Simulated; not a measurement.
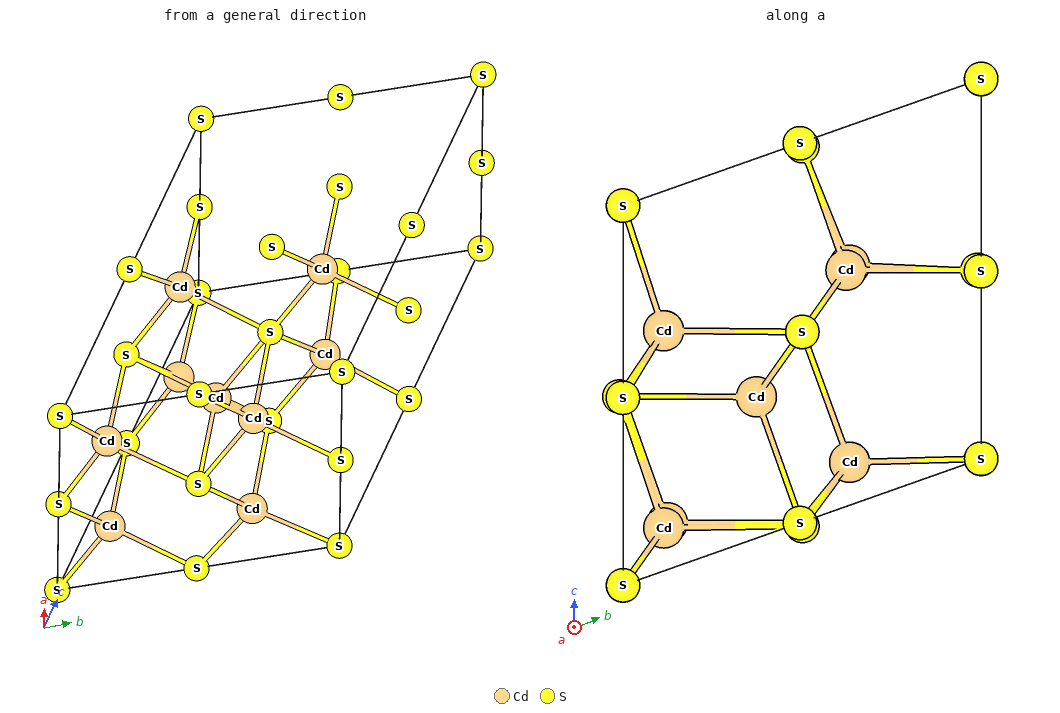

Ball-and-stick drawing of the structure, looking from a general direction and along the a axis. The lines enclose the simulation cell; boundary atoms appear with their images.

The cell measures a = 8.236 Å, b = 8.236 Å, c = 8.236 Å, α = 60.00°, β = 60.00°, γ = 60.00°.

The composition is Cd₉S₈.

How many neighbours does Cd have, and of what kind?

Each Cd has four S in a tetrahedral arrangement at about 2.5 to 2.6 Å. Some metal-metal contacts may not be counted.

How is the structure connected?

The bonds build a three-dimensional framework.

The initial geometry was a structure listed in the Materials Project, repeated into a supercell with a point defect put in. Later steps of the study changed the cell or its atoms. The atoms were relaxed in a fixed cell with DFT PBEsol, scalar-relativistic, plane waves, PAW.

Timing: the PBEsol relaxation behind this (17 atoms in its input) needed 21 s of wall time on 4 threads of Intel Xeon 6975P-C (Granite Rapids), with a peak memory of 1.4 GiB. The host was shared with other jobs. The program was a development build.
